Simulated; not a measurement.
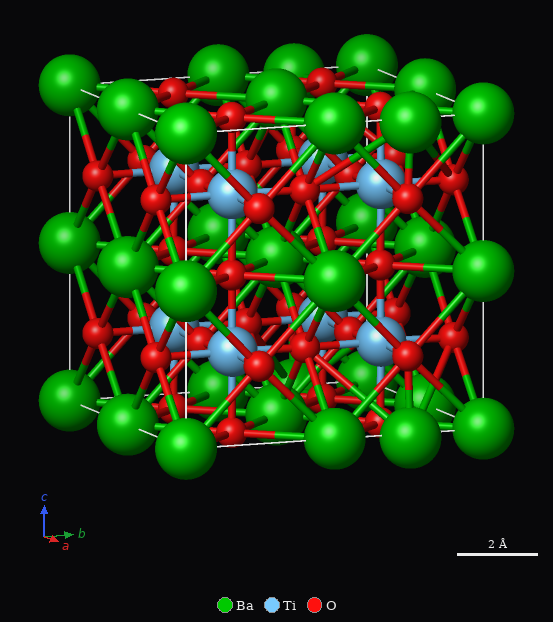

The starting structure (ball-and-stick view of the cell of the calculation, seen slightly off an axis). An atom can appear more than once, as a periodic image.

Run report: Ba₉Ti₈O₂₄, geometry relaxation (part 1 of 3)

The run: geometry relaxation of Ba₉Ti₈O₂₄ (defect cell, 41 atoms in the cell). Method and program: DFT PBE, scalar-relativistic, plane waves, PAW, PAW set soft_1, no spin polarisation.

The structure derives from an entry of the Crystallography Open Database. It belongs to a series of runs on one base structure; here: end point B relaxed.

**The program's output**
```
Engine: dft, aarch64-unknown-linux-gnu
Pseudopotentials: kind: paw
Pseudopotential: Ba, paw, valence charge 10, recommended cutoff 420 eV (normal), [file]
Pseudopotential: Ti, paw, valence charge 12, recommended cutoff 420 eV (normal), [file]
Pseudopotential: O, paw, valence charge 6, recommended cutoff 420 eV (normal), [file]
Functional definition: PBE
  parameter kappa = 0.804
  parameter beta = 0.06672455060314922
  exchange = pbe_x(kappa = kappa, mu = beta*pi^2/3)
  correlation = pbe_c(beta = beta)
Crystal: 41 atoms, lattice volume = 514.661 Å³
Basis set: ecut = 420 eV, 10011 PW (Γ), exchange–correlation on 108×108×108 points (8 copies of the dense FFT grid, shifted against one another)
Bands: 206, of which v1, the nominal top of the filled ones, is band 165 counted from 1 (164 counted from 0)
Symmetry: 1 space group operations
Space group: P1 (ITA 1), of the structure as read, at distance tolerance 8.0e-5 Å
k-points: 8
Non-local potential: Ba, projectors of the file, l = 0: 3, l = 1: 2, l = 2: 2, l = 3: 2
Non-local potential: Ti, projectors of the file, l = 0: 3, l = 1: 2, l = 2: 3, l = 3: 1
Non-local potential: O, projectors of the file, l = 0: 2, l = 1: 2, l = 2: 1
PAW form: soft (Blöchl's): semilocal exchange-correlation on the pseudo side does not see the compensation charge
PAW one-centre angular grid: Ba, 194 points (default); XC on 64 Gauss nodes
PAW one-centre angular grid: Ti, 590 points (default); XC on 64 Gauss nodes
PAW one-centre angular grid: O, 110 points (default); XC on 64 Gauss nodes
Initial density: superposition of atomic densities (chi_scale 0.1, normalization cell, long waves kept (reshape's long-wave potential 0.23 eV rms))
Initial wavefunctions: pseudopotential atomic-orbital guess
Functional: x = pbe(κ = 0.804, μ = 0.2195149727645171), c = pbe(β = 0.06672455060314922)
SCF iter   1: F=—  HF=-87239.390016 eV  |F-HF|=—  |Δ(HF+E_count)|=         —  Δρ=2.24e-1  dr2=1.14e3  ethr=3.10e-3  ⟨swp⟩=13.1  Hψ=11515  notcnv=0  defer=136
preconditioner: auto → Kerker (q_TF=auto, 2.534 Å⁻¹)  [metal: Δε(μ)=0.004 eV  Ē_g=11.620 eV  σ=0.020 eV  W_gap=0.11  n_scr=146 (ndim 8)  ℏωp=26.4 eV  f_vac=0.000  D(μ)=68.78/eV (n_scr^D=1020)]
SCF iter   2: F=—  HF=-87225.541542 eV  |F-HF|=—  |Δ(HF+E_count)|=    1.38e1  Δρ=7.49e-2  dr2=3.75e1  ethr=3.10e-3  ⟨swp⟩=5.9  Hψ=4802  notcnv=0  defer=257
preconditioner: auto → Resta (q_TF=auto, 2.534 Å⁻¹)  ε∞=6.0  [insulator: Δε(μ)=0.028 eV  Ē_g=11.576 eV  σ=0.020 eV  W_gap=0.56  n_scr=146 (ndim 8)  ℏωp=25.9 eV  f_vac=0.000  D(μ)=20.87/eV (n_scr^D=170)  ε∞_Penn≈6.0]
SCF iter   3: F=—  HF=-87200.002269 eV  |F-HF|=—  |Δ(HF+E_count)|=    2.55e1  Δρ=4.17e-2  dr2=1.19e1  ethr=3.10e-3  ⟨swp⟩=3.5  Hψ=3066  notcnv=0  defer=282
SCF iter   4: F=—  HF=-87189.882520 eV  |F-HF|=—  |Δ(HF+E_count)|=    1.01e1  Δρ=9.26e-3  dr2=8.07e-1  ethr=3.10e-3  ⟨swp⟩=3.6  Hψ=3504  notcnv=0  defer=265
SCF iter   5: F=—  HF=-87189.875351 eV  |F-HF|=—  |Δ(HF+E_count)|=   7.17e-3  Δρ=3.61e-3  dr2=1.51e-1  ethr=2.45e-4  ⟨swp⟩=3.2  Hψ=2242  notcnv=0  defer=277
SCF iter   6: F=—  HF=-87189.864125 eV  |F-HF|=—  |Δ(HF+E_count)|=   1.12e-2  Δρ=1.40e-3  dr2=2.62e-2  ethr=4.59e-5  ⟨swp⟩=3.4  Hψ=2084  notcnv=0  defer=277
SCF iter   7: F=—  HF=-87189.860557 eV  |F-HF|=—  |Δ(HF+E_count)|=   3.57e-3  Δρ=8.08e-4  dr2=1.02e-2  ethr=7.94e-6  ⟨swp⟩=2.5  Hψ=2051  notcnv=0  defer=276
SCF iter   8: F=—  HF=-87189.853795 eV  |F-HF|=—  |Δ(HF+E_count)|=   6.76e-3  Δρ=3.92e-4  dr2=3.01e-3  ethr=3.09e-6  ⟨swp⟩=2.0  Hψ=2042  notcnv=0  defer=276
SCF iter   9: F=—  HF=-87189.853100 eV  |F-HF|=—  |Δ(HF+E_count)|=   6.95e-4  Δρ=1.78e-4  dr2=6.57e-4  ethr=9.11e-7  ⟨swp⟩=2.4  Hψ=2441  notcnv=0  defer=276
SCF iter  10: F=—  HF=-87189.852913 eV  |F-HF|=—  |Δ(HF+E_count)|=   1.87e-4  Δρ=7.27e-5  dr2=4.39e-5  ethr=1.99e-7  ⟨swp⟩=2.5  Hψ=2451  notcnv=0  defer=276
SCF iter  11: F=-87189.852908 eV  HF=-87189.852913 eV  |F-HF|=5.14e-6  |Δ(HF+E_count)|=   2.82e-7  Δρ=2.75e-5  dr2=6.04e-6  ethr=6.82e-9  ⟨swp⟩=11.4  Hψ=14232  notcnv=0
SCF 1 converged in 11 iterations: F = -87189.852908 eV  dr2 = 6.04e-6
  greatest PAW one-centre occupation: 0.999 electrons in one spin orbital (limit 2), on the Ti atom at site 21 (counted from 0), in its partial waves of l = 0
relax step   1: F+E_penalty+E_count = -87189.85290807 eV  Δ(F+E_penalty+E_count) = +0.000e0 eV  max|allowed force component| = 3.836e1 eV/Å  Δτ_max = 0.0000 Å  (11 SCF iters, dr2 threshold 2.25e-5 eV, accepted)
Initial density: handed on by an earlier stage of this run
Initial wavefunctions: those handed on with the density
iter 1 solved again at ethr=8.26e-4 eV; its pass at ethr=3.10e-3 eV (dr2=2.72e0 eV) is discarded
SCF iter   1: F=—  HF=-87203.520403 eV  |F-HF|=—  |Δ(HF+E_count)|=         —  Δρ=1.32e-2  dr2=2.74e0  ethr=8.26e-4  ⟨swp⟩=1.1  Hψ=6891  notcnv=0  defer=214
preconditioner: auto → Resta (q_TF=auto, 2.534 Å⁻¹)  ε∞=6.4  [insulator: Δε(μ)=0.022 eV  Ē_g=11.134 eV  σ=0.020 eV  W_gap=0.56  n_scr=146 (ndim 8)  ℏωp=25.9 eV  f_vac=0.000  D(μ)=11.11/eV (n_scr^D=80)  ε∞_Penn≈6.4]
SCF iter   2: F=—  HF=-87203.087620 eV  |F-HF|=—  |Δ(HF+E_count)|=   4.33e-1  Δρ=5.21e-3  dr2=4.50e-1  ethr=8.26e-4  ⟨swp⟩=2.4  Hψ=2707  notcnv=0  defer=242
preconditioner: auto → Kerker (q_TF=auto, 2.534 Å⁻¹)  [metal: Δε(μ)=0.026 eV  Ē_g=11.150 eV  σ=0.020 eV  W_gap=0.47  n_scr=146 (ndim 8)  ℏωp=25.9 eV  f_vac=0.000  D(μ)=18.10/eV (n_scr^D=146)]
SCF iter   3: F=—  HF=-87202.992862 eV  |F-HF|=—  |Δ(HF+E_count)|=   9.48e-2  Δρ=1.51e-3  dr2=4.27e-2  ethr=1.36e-4  ⟨swp⟩=2.9  Hψ=2719  notcnv=0  defer=260
SCF iter   4: F=—  HF=-87202.979491 eV  |F-HF|=—  |Δ(HF+E_count)|=   1.34e-2  Δρ=6.39e-4  dr2=6.25e-3  ethr=1.29e-5  ⟨swp⟩=2.0  Hψ=2340  notcnv=0  defer=260
SCF iter   5: F=—  HF=-87202.978402 eV  |F-HF|=—  |Δ(HF+E_count)|=   1.09e-3  Δρ=2.23e-4  dr2=7.27e-4  ethr=1.89e-6  ⟨swp⟩=2.0  Hψ=2207  notcnv=0  defer=260
SCF iter   6: F=—  HF=-87202.978310 eV  |F-HF|=—  |Δ(HF+E_count)|=   9.18e-5  Δρ=8.83e-5  dr2=1.23e-4  ethr=2.20e-7  ⟨swp⟩=2.0  Hψ=2431  notcnv=0  defer=260
SCF iter   7: F=-87202.978270 eV  HF=-87202.978296 eV  |F-HF|=2.52e-5  |Δ(HF+E_count)|=   1.48e-5  Δρ=3.31e-5  dr2=2.85e-5  ethr=3.03e-8  ⟨swp⟩=8.4  Hψ=12236  notcnv=0
SCF 2 converged in 7 iterations: F = -87202.978270 eV  dr2 = 2.85e-5
  greatest PAW one-centre occupation: 0.999 electrons in one spin orbital (limit 2), on the Ti atom at site 26 (counted from 0), in its partial waves of l = 0
relax step   2: F+E_penalty+E_count = -87202.97827036 eV  Δ(F+E_penalty+E_count) = -1.313e1 eV  max|allowed force component| = 1.864e1 eV/Å  Δτ_max = 0.1950 Å  (7 SCF iters, dr2 threshold 1.00e-4 eV, accepted)
iter 1 solved again at ethr=9.88e-4 eV; its pass at ethr=3.10e-3 eV (dr2=3.26e0 eV) is discarded
SCF iter   1: F=—  HF=-87213.622826 eV  |F-HF|=—  |Δ(HF+E_count)|=         —  Δρ=1.58e-2  dr2=3.27e0  ethr=9.88e-4  ⟨swp⟩=1.0  Hψ=6647  notcnv=0  defer=75
[...]
preconditioner: auto → Resta (q_TF=auto, 2.534 Å⁻¹)  ε∞=6.4  [insulator: Δε(μ)=0.048 eV  Ē_g=11.126 eV  σ=0.020 eV  W_gap=0.91  n_scr=146 (ndim 8)  ℏωp=25.9 eV  f_vac=0.000  D(μ)=3.59/eV (n_scr^D=18)  ε∞_Penn≈6.4]
  greatest PAW one-centre occupation: 0.999 electrons in one spin orbital (limit 2), on the Ti atom at site 6 (counted from 0), in its partial waves of l = 0
relax step   3: F+E_penalty+E_count = -87212.88128874 eV  Δ(F+E_penalty+E_count) = -9.903e0 eV  max|allowed force component| = 9.014e0 eV/Å  Δτ_max = 0.1971 Å  (6 SCF iters, dr2 threshold 1.00e-4 eV, accepted)
preconditioner: auto → Kerker (q_TF=auto, 2.534 Å⁻¹)  [metal: Δε(μ)=0.009 eV  Ē_g=11.068 eV  σ=0.020 eV  W_gap=0.24  n_scr=146 (ndim 8)  ℏωp=25.8 eV  f_vac=0.000  D(μ)=17.70/eV (n_scr^D=146)]
relax step   4: F+E_penalty+E_count = -87216.34026852 eV  Δ(F+E_penalty+E_count) = -3.459e0 eV  max|allowed force component| = 2.294e0 eV/Å  Δτ_max = 0.1916 Å  (7 SCF iters, dr2 threshold 1.00e-4 eV, accepted)
preconditioner: auto → Resta (q_TF=auto, 2.534 Å⁻¹)  ε∞=6.5  [insulator: Δε(μ)=0.024 eV  Ē_g=10.990 eV  σ=0.020 eV  W_gap=0.60  n_scr=146 (ndim 8)  ℏωp=25.8 eV  f_vac=0.000  D(μ)=12.36/eV (n_scr^D=80)  ε∞_Penn≈6.5]
preconditioner: auto → Kerker (q_TF=auto, 2.534 Å⁻¹)  [metal: Δε(μ)=0.002 eV  Ē_g=10.997 eV  σ=0.020 eV  W_gap=0.05  n_scr=146 (ndim 8)  ℏωp=25.8 eV  f_vac=0.000  D(μ)=20.90/eV (n_scr^D=170)]
relax step   5: F+E_penalty+E_count = -87217.06263824 eV  Δ(F+E_penalty+E_count) = -7.224e-1 eV  max|allowed force component| = 6.503e-1 eV/Å  Δτ_max = 0.2000 Å  (7 SCF iters, dr2 threshold 1.00e-4 eV, accepted)
preconditioner: auto → Resta (q_TF=auto, 2.534 Å⁻¹)  ε∞=6.5  [insulator: Δε(μ)=0.030 eV  Ē_g=11.002 eV  σ=0.020 eV  W_gap=0.71  n_scr=146 (ndim 8)  ℏωp=25.8 eV  f_vac=0.000  D(μ)=9.60/eV (n_scr^D=56)  ε∞_Penn≈6.5]
relax step   6: F+E_penalty+E_count = -87217.35893550 eV  Δ(F+E_penalty+E_count) = -2.963e-1 eV  max|allowed force component| = 7.141e-1 eV/Å  Δτ_max = 0.2000 Å  (6 SCF iters, dr2 threshold 2.74e-5 eV, accepted)
preconditioner: auto → Resta (q_TF=auto, 2.534 Å⁻¹)  ε∞=6.5  [insulator: Δε(μ)=0.021 eV  Ē_g=11.029 eV  σ=0.020 eV  W_gap=0.55  n_scr=146 (ndim 8)  ℏωp=25.8 eV  f_vac=0.000  D(μ)=10.85/eV (n_scr^D=80)  ε∞_Penn≈6.5]
preconditioner: auto → Kerker (q_TF=auto, 2.534 Å⁻¹)  [metal: Δε(μ)=0.015 eV  Ē_g=11.033 eV  σ=0.020 eV  W_gap=0.40  n_scr=146 (ndim 8)  ℏωp=25.8 eV  f_vac=0.000  D(μ)=12.86/eV (n_scr^D=80)]
relax step   7: F+E_penalty+E_count = -87217.64191956 eV  Δ(F+E_penalty+E_count) = -2.830e-1 eV  max|allowed force component| = 3.813e-1 eV/Å  Δτ_max = 0.2000 Å  (6 SCF iters, dr2 threshold 4.10e-5 eV, accepted)
preconditioner: auto → Resta (q_TF=auto, 2.534 Å⁻¹)  ε∞=6.4  [insulator: Δε(μ)=0.073 eV  Ē_g=11.059 eV  σ=0.020 eV  W_gap=0.99  n_scr=146 (ndim 8)  ℏωp=25.8 eV  f_vac=0.000  D(μ)=0.68/eV (n_scr^D=0)  ε∞_Penn≈6.4]
relax step   8: F+E_penalty+E_count = -87217.77311350 eV  Δ(F+E_penalty+E_count) = -1.312e-1 eV  max|allowed force component| = 1.548e-1 eV/Å  Δτ_max = 0.2000 Å  (6 SCF iters, dr2 threshold 4.15e-5 eV, accepted)
preconditioner: auto → Resta (q_TF=auto, 2.534 Å⁻¹)  ε∞=6.4  [insulator: Δε(μ)=0.074 eV  Ē_g=11.056 eV  σ=0.020 eV  W_gap=0.99  n_scr=146 (ndim 8)  ℏωp=25.8 eV  f_vac=0.000  D(μ)=0.63/eV (n_scr^D=0)  ε∞_Penn≈6.4]
  Residual-converged pass: ⟨swp⟩=1.1  Hψ=1681  notcnv=0  max |occ|·‖R‖ = 7.0e-9 eV (tolerance 1.0e-8 eV)  dr2=5.83e-7  dr2_onsite=3.46e-8  max |Δocc| = 1.7e-11
  greatest PAW one-centre occupation: 0.999 electrons in one spin orbital (limit 2), on the Ti atom at site 31 (counted from 0), in its partial waves of l = 0
relax step   9: F+E_penalty+E_count = -87217.85384948 eV  Δ(F+E_penalty+E_count) = -8.074e-2 eV  max|allowed force component| = 9.968e-2 eV/Å  Δτ_max = 0.2000 Å  (7 SCF iters, dr2 threshold 3.95e-6 eV, accepted)
preconditioner: auto → Resta (q_TF=auto, 2.534 Å⁻¹)  ε∞=6.4  [insulator: Δε(μ)=0.045 eV  Ē_g=11.044 eV  σ=0.020 eV  W_gap=0.89  n_scr=146 (ndim 8)  ℏωp=25.8 eV  f_vac=0.000  D(μ)=4.50/eV (n_scr^D=18)  ε∞_Penn≈6.4]
  Residual-converged pass: ⟨swp⟩=1.0  Hψ=1680  notcnv=0  max |occ|·‖R‖ = 6.9e-9 eV (tolerance 1.0e-8 eV)  dr2=2.34e-7  dr2_onsite=1.31e-8  max |Δocc| = 4.1e-11
  greatest PAW one-centre occupation: 0.999 electrons in one spin orbital (limit 2), on the Ti atom at site 1 (counted from 0), in its partial waves of l = 0
relax step  10: F+E_penalty+E_count = -87217.87685764 eV  Δ(F+E_penalty+E_count) = -2.301e-2 eV  max|allowed force component| = 1.109e-1 eV/Å  Δτ_max = 0.2000 Å  (7 SCF iters, dr2 threshold 1.64e-6 eV, accepted)
preconditioner: auto → Resta (q_TF=auto, 2.534 Å⁻¹)  ε∞=6.4  [insulator: Δε(μ)=0.075 eV  Ē_g=11.047 eV  σ=0.020 eV  W_gap=0.99  n_scr=146 (ndim 8)  ℏωp=25.8 eV  f_vac=0.000  D(μ)=0.47/eV (n_scr^D=0)  ε∞_Penn≈6.4]
  greatest PAW one-centre occupation: 0.999 electrons in one spin orbital (limit 2), on the Ti atom at site 16 (counted from 0), in its partial waves of l = 0
relax step  11: F+E_penalty+E_count = -87217.89272509 eV  Δ(F+E_penalty+E_count) = -1.587e-2 eV  max|allowed force component| = 4.310e-2 eV/Å  Δτ_max = 0.0924 Å  (8 SCF iters, dr2 threshold 5.10e-6 eV, accepted)
preconditioner: auto → Resta (q_TF=auto, 2.534 Å⁻¹)  ε∞=6.4  [insulator: Δε(μ)=0.074 eV  Ē_g=11.057 eV  σ=0.020 eV  W_gap=0.99  n_scr=146 (ndim 8)  ℏωp=25.8 eV  f_vac=0.000  D(μ)=0.49/eV (n_scr^D=0)  ε∞_Penn≈6.4]
relax step  12: F+E_penalty+E_count = -87217.87580147 eV  Δ(F+E_penalty+E_count) = +1.692e-2 eV  max|allowed force component| = 4.515e-1 eV/Å  Δτ_max = 0.0596 Å  (8 SCF iters, rejected (line search))
preconditioner: auto → Resta (q_TF=auto, 2.534 Å⁻¹)  ε∞=6.4  [insulator: Δε(μ)=0.071 eV  Ē_g=11.059 eV  σ=0.020 eV  W_gap=0.99  n_scr=146 (ndim 8)  ℏωp=25.8 eV  f_vac=0.000  D(μ)=0.96/eV (n_scr^D=0)  ε∞_Penn≈6.4]
relax step  13: F+E_penalty+E_count = -87217.89420846 eV  Δ(F+E_penalty+E_count) = -1.483e-3 eV  max|allowed force component| = 5.569e-2 eV/Å  Δτ_max = 0.0286 Å  (8 SCF iters, accepted)
preconditioner: auto → Resta (q_TF=auto, 2.534 Å⁻¹)  ε∞=6.4  [insulator: Δε(μ)=0.075 eV  Ē_g=11.062 eV  σ=0.020 eV  W_gap=0.99  n_scr=146 (ndim 8)  ℏωp=25.8 eV  f_vac=0.000  D(μ)=0.75/eV (n_scr^D=0)  ε∞_Penn≈6.4]
relax step  14: F+E_penalty+E_count = -87217.89353429 eV  Δ(F+E_penalty+E_count) = +6.742e-4 eV  max|allowed force component| = 8.628e-2 eV/Å  Δτ_max = 0.0297 Å  (7 SCF iters, rejected (line search))
preconditioner: auto → Resta (q_TF=auto, 2.534 Å⁻¹)  ε∞=6.4  [insulator: Δε(μ)=0.048 eV  Ē_g=11.064 eV  σ=0.020 eV  W_gap=0.91  n_scr=146 (ndim 8)  ℏωp=25.8 eV  f_vac=0.000  D(μ)=4.03/eV (n_scr^D=18)  ε∞_Penn≈6.4]
relax step  15: F+E_penalty+E_count = -87217.89606346 eV  Δ(F+E_penalty+E_count) = -1.855e-3 eV  max|allowed force component| = 2.091e-2 eV/Å  Δτ_max = 0.0148 Å  (7 SCF iters, accepted)
```

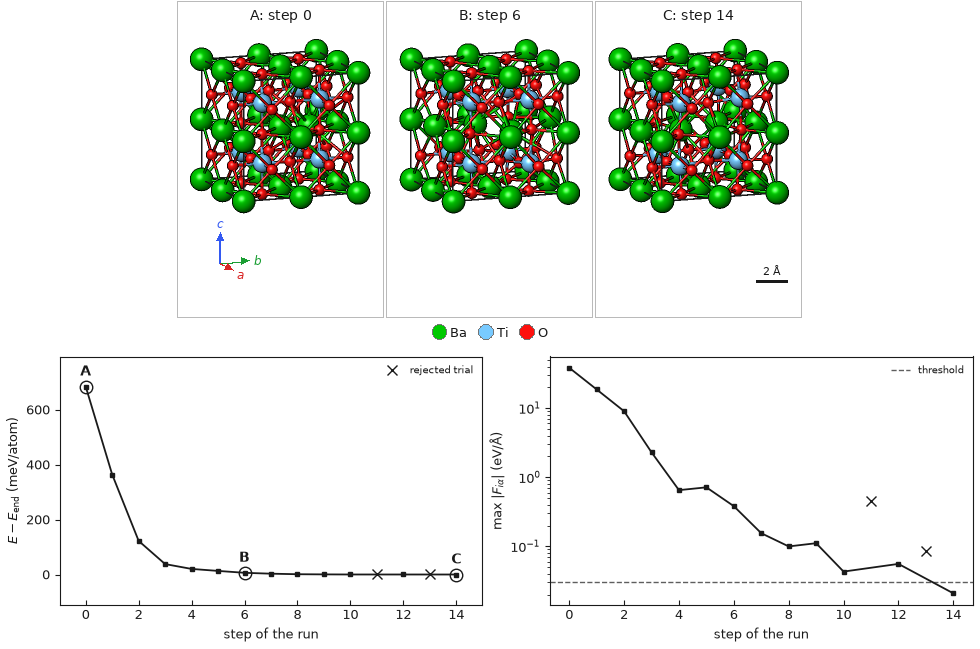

Frames of the relaxation (ball-and-stick view of the cell of the calculation (origin shifted), seen slightly off an axis) above the curves, on which the letters mark them (the first geometry is step 0 here and step 1 in the log).

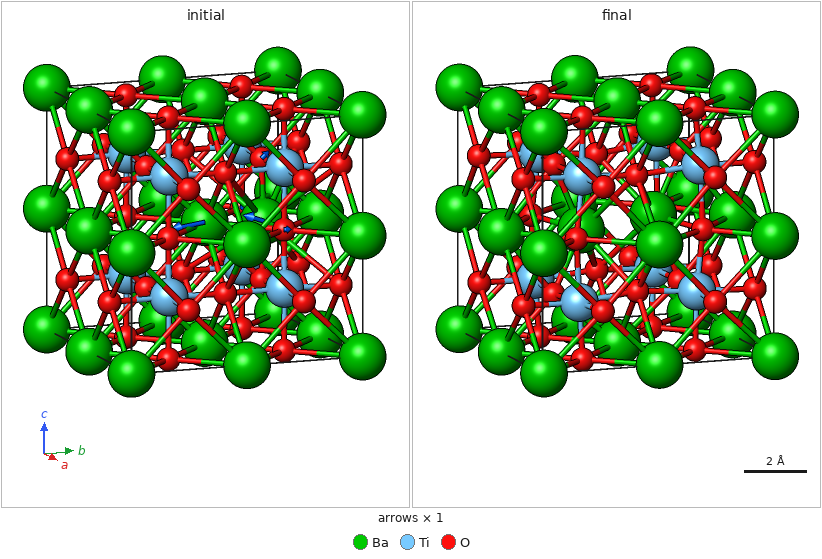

Before (left) and after (right) the relaxation, at one scale (ball-and-stick view of the cell of the calculation (origin shifted), seen slightly off an axis). The blue arrows give the displacements, at true length. The largest move is that of Ba11, 1.22 Å. By element the largest moves are Ba 1.22 Å, O 0.38 Å, Ti 0.19 Å. The cell doesn't change. Distances before and after: Ba11–O13 2.801 → 4.219 Å, Ba11–O19 2.837 → 4.059 Å, Ba11–O18 2.837 → 3.918 Å, O20–Ba41 3.361 → 4.132 Å. Bonds break: Ba11–O13 (2.80 → 4.22 Å), Ba11–O18 (2.84 → 3.92 Å), Ba11–O19 (2.84 → 4.06 Å), Ba11–O39 (2.84 → 4.06 Å). Among the angles that change: Ba16–O13–Ba41 137.7° → 104.1°, Ba31–O39–Ba41 135.4° → 106.4°, Ba31–O19–Ba41 135.4° → 106.5°. The energy falls by 684 meV per atom in 14 geometry steps. Largest force component: 38 eV/Å at the start, 0.021 eV/Å at the end. The line search rejected the trial steps at points 11, 13 (counted from 0) and went back. (Atoms are counted from 1 in the order of the input.)

Cost: the PBE relaxation behind this (41 atoms in its input) took 5.3 min of wall time on 4 threads of Arm Neoverse V1, with a peak memory of 2.7 GiB. Command: `dft run input.yaml --threads 4 --pin off --max-ram 10240MiB --backend cpu --events-out ev --progress --plain --runs-dir out`. The host was shared, and the program was a development build.
